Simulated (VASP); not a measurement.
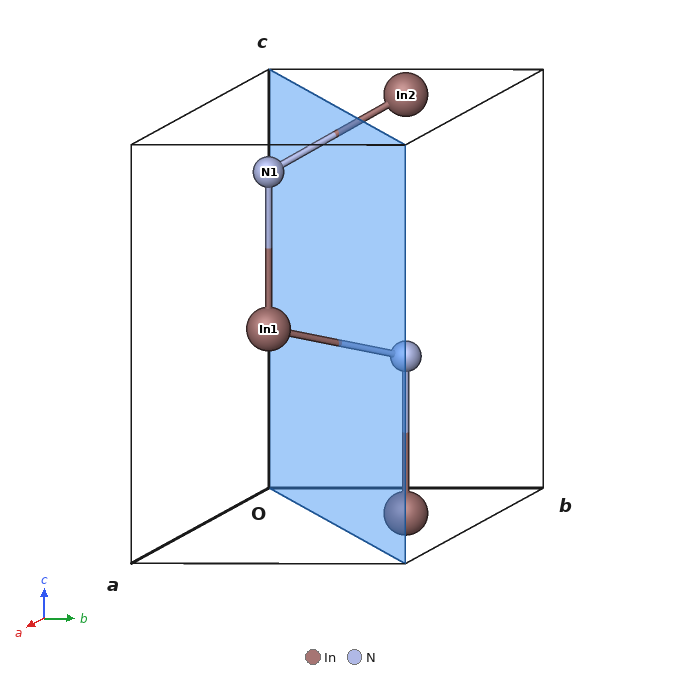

The shaded plane is a symmetry element of the crystal. Crystal: InN, an entry of the Crystallography Open Database, as set up for an electronic-structure calculation. All values are computed from the atomic coordinates in the standard setting (tolerance 0.002 Å).

a = 3.533 Å, b = 3.533 Å, c = 5.693 Å, α = 90.00°, β = 90.00°, γ = 120.00°.

| atom | x | y | z |
| --- | --- | --- | --- |
| In1 | 0.6667 | 0.3333 | 0.5000 |
| In2 | 0.3333 | 0.6667 | 0.0000 |
| N1 | 0.6667 | 0.3333 | 0.8750 |
| N2 | 0.3333 | 0.6667 | 0.3750 |

Question: Is it a mirror or a glide plane, and what is the operation?

Answer: It is a glide plane with glide vector (0, 0, −1/2), parallel to (1 −1 0), through (1/2, 1/2, 1/2): x, y, z → y, x, z−1/2.

Question: Onto which atom does it carry each atom (up to whole multiples of a, b and c)?

Answer: In1 → In2, In2 → In1, N1 → N2, N2 → N1.

Question: What is the crystal's space group?

Answer: P6_3mc, No. 186.

Time and hardware: the PBE single point behind this (4 atoms in its input) needed 39 s of wall time on one MPI rank of Intel Xeon Platinum 8488C (Sapphire Rapids). The command was `mpirun -np 1 vasp_std > vasp.out`. The host was shared with other jobs, which can slow a run.
